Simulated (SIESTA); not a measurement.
# A series of single points on CuAu3

System: CuAu3 (Pm-3m, 4 atoms in the cell).
Method: Kohn-Sham DFT of a periodic cell, PBEsol, PseudoDojo 0.4 standard, converted to PSML, no spin polarisation (SIESTA 5.4.2).

The 7 runs differ only in the geometry, by an even scaling of the cell at fixed fractional positions. The structure derives from an entry of the Crystallography Open Database.

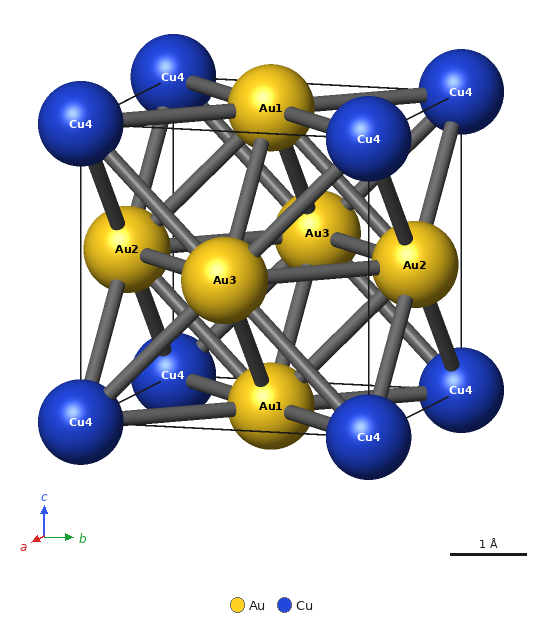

Figure 1. The structure of run 4 (ball-and-stick view of the cell of the calculation, seen slightly off an axis; atoms are numbered from 1 in the order of the input). An atom can appear more than once, as a periodic image.

## Input of run 4
```
SystemName                      CuAu3
SystemLabel                     CuAu3
NumberOfSpecies                 2
NumberOfAtoms                   4
%block ChemicalSpeciesLabel
  1  79 Au
  2  29 Cu
%endblock ChemicalSpeciesLabel

LatticeConstant                 1.0 Ang
%block LatticeVectors
     3.9800000000     0.0000000000     0.0000000000
     0.0000000000     3.9800000000     0.0000000000
     0.0000000000     0.0000000000     3.9800000000
%endblock LatticeVectors
AtomicCoordinatesFormat         Fractional
%block AtomicCoordinatesAndAtomicSpecies
     0.5000000000     0.5000000000     0.0000000000  1  Au
     0.5000000000     0.0000000000     0.5000000000  1  Au
     0.0000000000     0.5000000000     0.5000000000  1  Au
     0.0000000000     0.0000000000     0.0000000000  2  Cu
%endblock AtomicCoordinatesAndAtomicSpecies

%block kgrid.MonkhorstPack
    7   0   0  0.0
    0   7   0  0.0
    0   0   7  0.0
%endblock kgrid.MonkhorstPack
XC.Functional                   GGA
XC.Authors                      PBEsol
PAO.BasisSize                   DZP
PAO.EnergyShift                 0.003 Ry
Mesh.Cutoff                     800 Ry
OccupationFunction              FD
ElectronicTemperature           0.05 eV
MaxSCFIterations                120
SCF.MustConverge                false
SCF.Mixer.Method                Pulay
SCF.Mixer.Weight                0.25
SCF.Mixer.History               8
SCF.DM.Tolerance                5.0e-05
SCF.H.Tolerance                 1.0e-03 eV
WriteForces                     true
Charge.Mulliken                 end
%block PAO.Basis
  Au 5
  n=5 0 2
    2.662 0.000
  n=6 0 2
    6.968 0.000
  n=5 1 2
    3.170 0.000
  n=6 1 1
    6.968
  n=5 2 2
    5.436 0.000
  Cu 5
  n=3 0 2
    2.374 0.000
  n=4 0 2
    7.224 0.000
  n=3 1 2
    2.662 0.000
  n=4 1 1
    7.224
  n=3 2 2
    4.908 0.000
%endblock PAO.Basis
```

Command:
```bash
siesta < CuAu3.fdf > CuAu3.out 2>&1
```

Run 3 differs from it as follows:
```diff
-     3.9800000000     0.0000000000     0.0000000000
-     0.0000000000     3.9800000000     0.0000000000
-     0.0000000000     0.0000000000     3.9800000000
+     3.9532877857     0.0000000000     0.0000000000
+     0.0000000000     3.9532877857     0.0000000000
+     0.0000000000     0.0000000000     3.9532877857
```

## Results, with one run withheld

```tsv
run	volume per atom (Å³)	free energy per atom, from the lowest run given (meV)	pressure (GPa)
1	14.816	35.16	12.44
2	15.131	15.30	7.92
3	15.446	?	?
4	15.761	0.00	0.06
5	16.076	3.18	−3.19
6	16.392	12.15	−5.77
7	16.707	25.82	−8.15
```

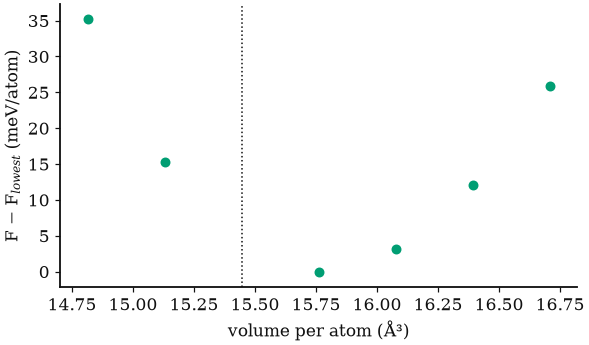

Figure 2. Free energy per atom of the runs given; the dotted line marks run 3.

Estimate the energy of run 3 from the others.

A cubic polynomial in V^(−2/3) (the Birch–Murnaghan form), fitted to the 6 runs given, misses them by at most 0.17 meV per atom. With x = V^(−2/3) − 0.15888 Å⁻², it reads F = 0.18401 − 201.09 x + 7.3769e+05 x² + 4.1918e+06 x³ (meV per atom). At run 3 it gives 3.85 meV per atom, and the run itself gives 3.74. The slope of the fit gives a pressure −dF/dV of 3.73 GPa there, and the run prints 3.90 GPa. The two needn't agree exactly: the fit is approximate, and the printed stress carries an error of its own. The fit has its minimum at 15.770 Å³ per atom, where V d²F/dV² gives 169 GPa: the bulk modulus at this level, since symmetry fixes the shape and the positions.

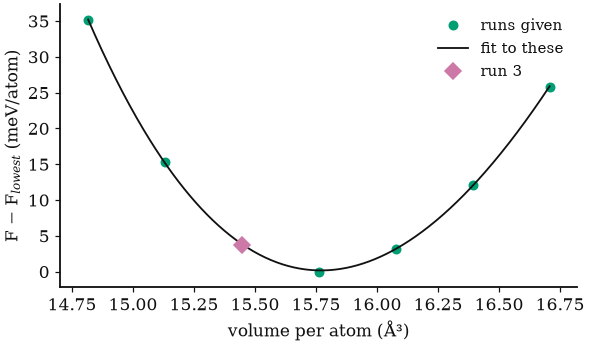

Figure 3. The fit and the withheld run.

## Some lines of the output (run 3)
```
[...]
outcell: Cell volume (Ang**3)        :     61.7839
stepf: Fermi-Dirac step function
siesta: Etot    =    -17166.254746
siesta: FreeEng =    -17166.266707
        iscf     Eharris(eV)        E_KS(eV)     FreeEng(eV)     dDmax    Ef(eV) dHmax(eV)
siesta: E_KS(eV) =           -17188.3289
siesta: E_KS - E_eggbox =    -17188.3289
siesta: Etot    =    -17188.328902
siesta: FreeEng =    -17188.341021
siesta:         Fermi =      -2.369398
siesta: Cell volume =         61.783896 Ang**3
    Orbital volume contribution        =           3.225212 eV
```

Notes: Points of doubt noted for this run: mulliken charges mean little with such far-reaching orbitals. Spin–orbit coupling is left out, which matters for Au. With a small basis of atomic orbitals these values can differ much from converged plane-wave results.

Time and hardware: 7 timed runs behind this (PBEsol single point; inputs of 4 atoms) needed 3.9 to 5.3 min of wall time each (median 4.4 min), on one thread of Intel Xeon at 2.5 GHz (Skylake/Cascade Lake). The hosts were shared with other jobs.
